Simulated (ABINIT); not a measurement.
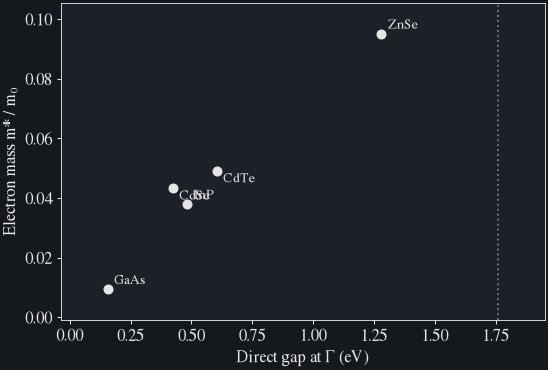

Electron mass at the conduction-band bottom at Γ (harmonic mean of the principal masses, from density-functional perturbation theory in ABINIT) against the direct gap on the same cell, functional and potentials, for zincblende compounds. No spin polarisation, no spin-orbit coupling; potentials: PseudoDojo NC SR LDA v0.4.1 standard, PseudoDojo NC SR PBE v0.4.1 standard, PseudoDojo NC SR PBE v0.5 stringent, PseudoDojo NC SR PBEsol v0.4.1 standard and SPMS NC PBE v1.0.

| compound | functional | a (Å) | gap at Γ (eV) | m*/m0 |
| --- | --- | --- | --- | --- |
| GaAs | PBE | 5.747 | 0.156 | 0.0095 |
| CdSe | PBEsol | 6.141 | 0.423 | 0.043 |
| InP | LDA | 5.861 | 0.484 | 0.038 |
| CdTe | LDA | 6.410 | 0.604 | 0.049 |
| ZnSe | PBE | 5.668 | 1.279 | 0.095 |

**GaN (PBE, a = 4.507 Å) has a gap of 1.759 eV (dotted line). Estimate its electron mass.**

The two-band k·p rule m0/m* = 1 + Ep/Eg turns each pair into an energy Ep: GaAs 16.2, CdSe 9.3, InP 12.2, CdTe 11.7 and ZnSe 12.2 eV, with a median of 12.2 eV. Ep varies from compound to compound, so the gap fixes the mass only roughly. With the median, m*/m0 = 1/(1 + 12.2/1.759) = 0.126. The run gives 0.158 (Ep = 9.4 eV), so the estimate is 20 % low.

This Ep is only what the two-band rule gives at this level of theory; tabulated Kane energies are larger. An understated gap makes such a mass too light. Spin-orbit coupling is left out, which matters for Te, In, Se and As. The usual form of CdSe is wurtzite, though both occur. The usual form of GaN is wurtzite.

Time and hardware: 12 timed runs behind this (inputs of 2 atoms) needed 9 s to 7.5 min of wall time each (median 37 s), on 1 to 4 threads or MPI ranks of various AMD EPYC, Arm Neoverse and Intel Xeon processors. Among them: LDA single point (2 runs), 9 to 20 s each on 1 to 4 threads or MPI ranks; PBE single point (3 runs), 19 s to 2.2 min each on one thread; PBEsol single point, 30 s on 4 MPI ranks. This isn't a like-for-like benchmark. The hosts were shared with other jobs.
